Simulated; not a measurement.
Consider SnO2.

The calculation's input:

```
crystal:
  lattice:
    - [-5.6586, 5.6586, 1.39655]
    - [5.6586, -5.6586, 1.39655]
    - [5.6586, 5.6586, -1.39655]
  atoms:
    - { symbol: Sn, position: [0.3492364739, 0.1657776777, 0.5150141516] }
    - { symbol: Sn, position: [0.8342223223, 0.3492364739, 0.1834587963] }
    - { symbol: Sn, position: [0.1657776777, 0.6507635261, 0.8165412037] }
    - { symbol: Sn, position: [0.6507635261, 0.8342223223, 0.4849858484] }
    - { symbol: O, position: [0.1598071627, 0.4589293127, 0.6187364754] }
    - { symbol: O, position: [0.5410706873, 0.1598071627, 0.70087785] }
    - { symbol: O, position: [0.4589293127, 0.8401928373, 0.29912215] }
    - { symbol: O, position: [0.8401928373, 0.5410706873, 0.3812635246] }
    - { symbol: O, position: [0.8438354672, 0.7905350342, 0.6343705014] }
    - { symbol: O, position: [0.2094649658, 0.8438354672, 0.053300433] }
    - { symbol: O, position: [0.1561645328, 0.2094649658, 0.3656294986] }
    - { symbol: O, position: [0.7905350342, 0.1561645328, 0.946699567] }
basis:
  ecutwfc: 520.0
kpoints:
  mp_grid: { grid: [10, 10, 10] }
hamiltonian:
  xc: lda
  pseudopotentials: { kind: paw, paw: { folder: soft_1 } }
scf:
  occupations: { method: gaussian, width: 0.05 }
output:
  forces: true
  stress: true
  eigenvalues: true
  write_density: true
  write_potential: true
  elf: true
  volumetric_format: npy
```

Run with:

```sh
dft run input.yaml --threads 4 --pin off --max-ram 8192MiB --backend cpu --events-out ev --progress --plain --runs-dir out
```

Below, planes, directions and counts refer to the conventional cell (a = 11.32 Å, b = 11.32 Å, c = 2.79 Å, α = 90.00°, β = 90.00°, γ = 90.00°).

Space group I4/m; a cell that goes back to a database of computed crystals (as listed there, or changed since), not necessarily the ambient phase; not relaxed (largest force 0.6 eV/Å); computed pressure about 9 GPa in this cell; PAW files of the earlier set (soft_1).

The calculation used DFT LDA, scalar-relativistic, plane waves, PAW.

What can the converged valence pseudo-density and electron localisation function tell about the bonding?

Sn–O (1.99 Å): ρ at the midpoint is about 0.76 e/Å³; the ELF peaks at about 0.80 in the valence shell of O, 0.6 Å from its nucleus, and is about 0.30 at the midpoint: no localised pair shows between them.
Sn–Sn (2.79 Å): ρ at the midpoint is about 0.29 e/Å³; the ELF is about 0.15 at the midpoint; no shared electron pair shows on this line.
Sn–O (2.17 Å): the density is about 0.49 e/Å³ at the midpoint; the ELF peaks at about 0.80 in the valence shell of O, 0.6 Å from its nucleus, and is about 0.20 at the midpoint: no localised pair shows between them.

Does the calculation make it a metal, or give it a gap?

It is gapped, with a Kohn–Sham gap of 2.2 eV on the k-point mesh (the band edges may lie off the mesh, which would make the gap smaller).

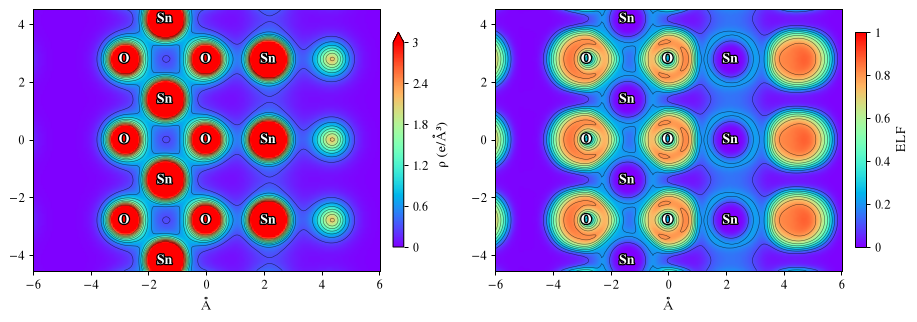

Computed valence pseudo-density and electron localisation function on the (100) plane of the conventional cell, in this order. Atoms just off the plane (O, 0.6 Å away) can leave unmarked features too.

The density is the valence pseudo-density of a PAW calculation; it isn't the true density close to the nuclei.

The LDA single point behind this (12 atoms in its input) needed 33 s of wall time on 4 threads of AMD EPYC 7R43 (Zen 3), with a peak memory of 1.7 GiB. The host was shared, so the time is rough. The program was a development build.
